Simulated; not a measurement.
# Calculations on Si2W

**1. A change**

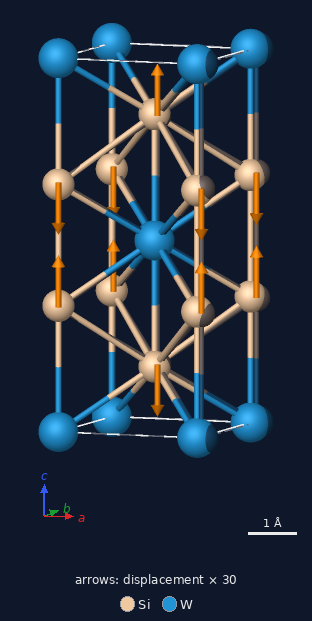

A symmetric starting cell of Si₂W, drawn pale, and a changed version of it, drawn solid. The orange arrows show how the atoms are displaced (without the part that the change of the cell carries along), magnified 30 times. Besides, the cell is strained by 0.0 % along c and −3.0 % across it (volume −6.0 %). A ball-and-stick model of the conventional cell (2 times the calculation's cell), seen slightly off an axis. Lengths and directions refer to the drawn axes.

Level of theory: DFT PBE, scalar-relativistic, plane waves, PAW. Settings: plane-wave cutoff 420 eV; k-point mesh 18 × 18 × 18; occupations gaussian; smearing width 0.1 eV; no spin polarisation.

**Describe the displacements and the computed response.**

The Si atoms are displaced by 0.04 Å relative to the cell. No relaxation follows. The starting cell wasn't computed here and needn't be at equilibrium, so the pressure needn't be due to the change alone. Some distances before and after: Si–W 2.625 → 2.547 to 2.660 Å, Si–Si 2.623 → 2.558 to 2.600 Å. The space group stays I4/mmm (No. 139). The pressure is 18.5 GPa (not all of it need come from the change, since the unchanged cell can be under pressure at this level too). The principal stresses (compression positive) are 8.6 GPa along c and 23.4 GPa across it. The largest forces, 0.75 eV/Å, act on 2 Si atoms of the calculation's cell. The forces point straight back along the displacements (cosine −1.00).

**2. A change**

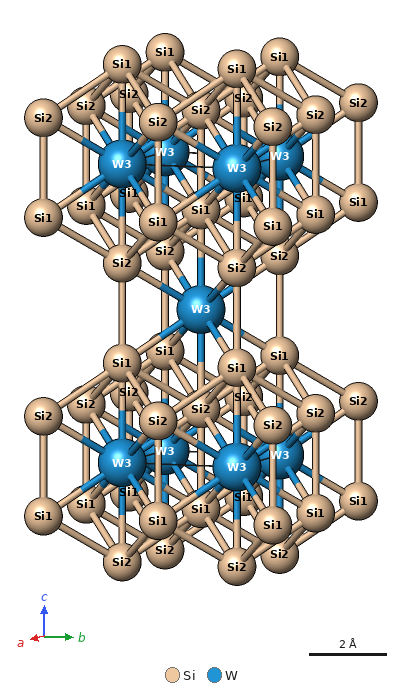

Reference structure: a symmetric starting cell of Si$_{2}$W. Style: ball-and-stick. Shown: the conventional cell (2 times the calculation's cell), slightly off an axis. Lengths and directions refer to the drawn axes.

Method: DFT PBE, scalar-relativistic, plane waves, PAW. (plane-wave cutoff 420 eV; k-point mesh 18 × 18 × 18; occupations gaussian; smearing width 0.1 eV; no spin polarisation)

Now this is done to it. The cell is strained by −6.3 % along c and −0.3 % across it (volume −6.7 %) and the Si atoms are displaced by 0.07 Å relative to the cell: Si1 0.07 Å along −c. No relaxation follows. The starting cell wasn't computed here and needn't be at equilibrium, so the pressure needn't be due to the change alone.

### Predict the response.

The pressure is 23.5 GPa (not all of it need come from the change, since the unchanged cell can be under pressure at this level too). The principal stresses (compression positive) are 49.6 GPa along c and 10.5 GPa across it. The largest forces, 2.2 eV/Å, act on Si1 and Si2; on Si1 it points along +c. The forces point straight back along the displacements (cosine −1.00). Some distances before and after: Si–W 2.625 → 2.391 to 2.613 Å, Si–Si 2.623 → 2.513 to 2.605 Å. The space group stays I4/mmm (No. 139).

Drawn alike, the variant:

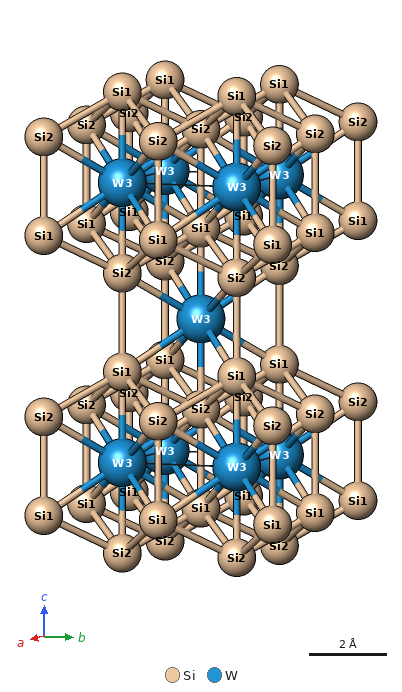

**3. Distortion**

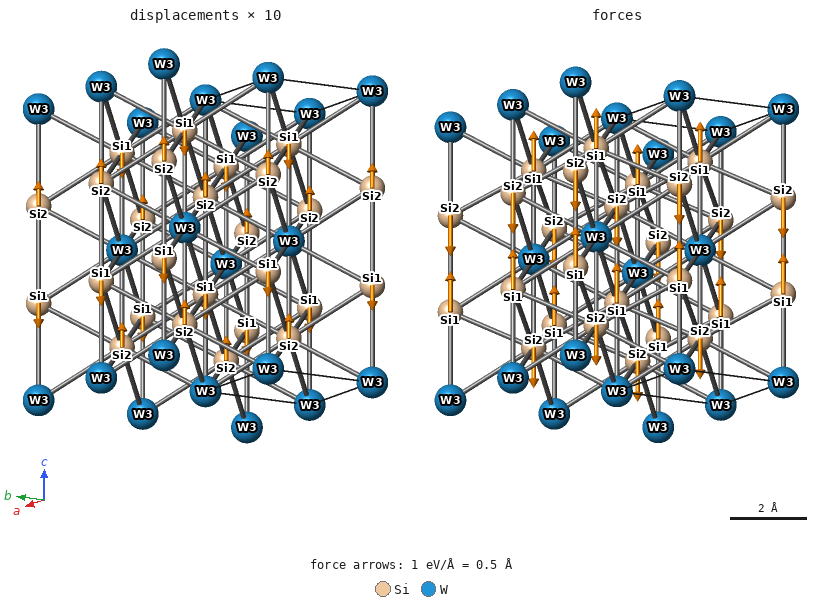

Left: a symmetric starting cell of Si$_{2}$W, with orange arrows for the displacements applied to it (without the part that the change of the cell carries along). Right: the displaced structure with the computed forces. Besides, the cell is strained by −6.3 % along c and −0.3 % across it (volume −6.7 %). The picture is a ball-and-stick view of the conventional cell (2 times the calculation's cell), repeated 2 × 2 × 1 with one cell outlined, seen from a free direction. Lengths and directions refer to the drawn axes.

The calculation used DFT PBE, scalar-relativistic, plane waves, PAW. Set-up: plane-wave cutoff 420 eV; k-point mesh 18 × 18 × 18; occupations gaussian; smearing width 0.1 eV; no spin polarisation.

Describe the distortion and the response.

The Si atoms are displaced by 0.07 Å relative to the cell: Si1 0.07 Å along −c. No relaxation follows. The starting cell wasn't computed here and needn't be at equilibrium, so the pressure needn't be due to the change alone. Among the bonded contacts that change: Si–W 2.625 → 2.391 to 2.613 Å, Si–Si 2.623 → 2.513 to 2.605 Å. The space group stays I4/mmm (No. 139). The pressure is 23.5 GPa (not all of it need come from the change, since the unchanged cell can be under pressure at this level too). The principal stresses (compression positive) are 49.6 GPa along c and 10.5 GPa across it. The largest forces, 2.2 eV/Å, act on Si1 and Si2; on Si1 it points along +c. The forces point straight back along the displacements (cosine −1.00).

**4. Distortion**

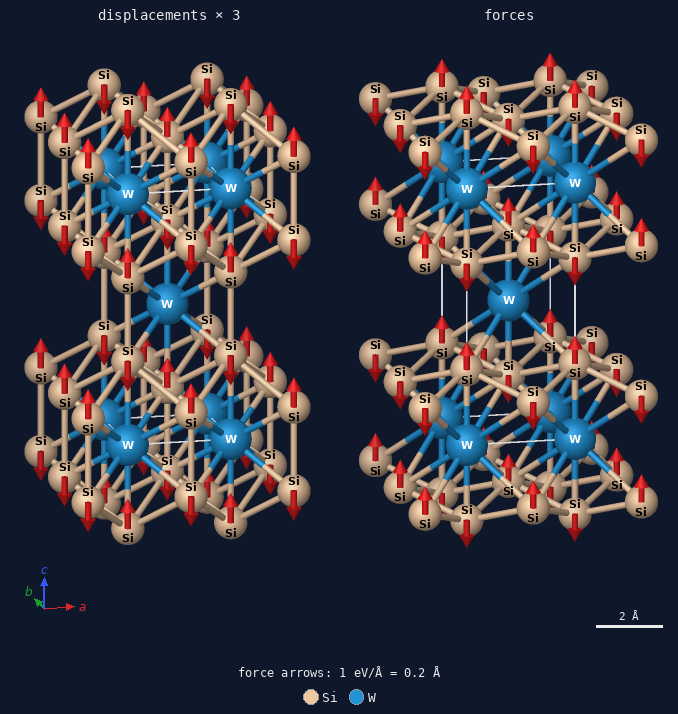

Left: a symmetric starting cell of Si₂W, with red arrows for the displacements applied to it (without the part that the change of the cell carries along). Right: the displaced structure with the computed forces. Besides, the cell is strained by +2.1 % along c and +5.1 % across it (volume +12.9 %). The picture is a ball-and-stick view of the conventional cell (2 times the calculation's cell), seen slightly off an axis. Lengths and directions refer to the drawn axes.

These are results of an electronic-structure code, DFT PBE, scalar-relativistic, plane waves, PAW, not measurements. Set-up: plane-wave cutoff 420 eV; k-point mesh 18 × 18 × 18; occupations gaussian; smearing width 0.1 eV; no spin polarisation.

### Where do the forces point?

The Si atoms are displaced by 0.31 Å relative to the cell. No relaxation follows. The starting cell wasn't computed here and needn't be at equilibrium, so the pressure needn't be due to the change alone. The pressure is −8.5 GPa (not all of it need come from the change, since the unchanged cell can be under pressure at this level too). The principal stresses (compression positive) are 7.0 GPa along c and −16.2 GPa across it. The largest forces, 4.4 eV/Å, act on 2 Si atoms of the calculation's cell. The forces point straight back along the displacements (cosine −1.00). Among the bonded contacts that change: Si–Si 2.623 → 2.492 to 3.314 Å, Si–W 2.625 → 2.368 to 2.907 Å. The space group stays I4/mmm (No. 139).

Cost: 3 timed runs behind this (PBE single point; inputs of 3 atoms) took 10 to 12 s of wall time each, on one thread (processor not recorded). The program was a development build.
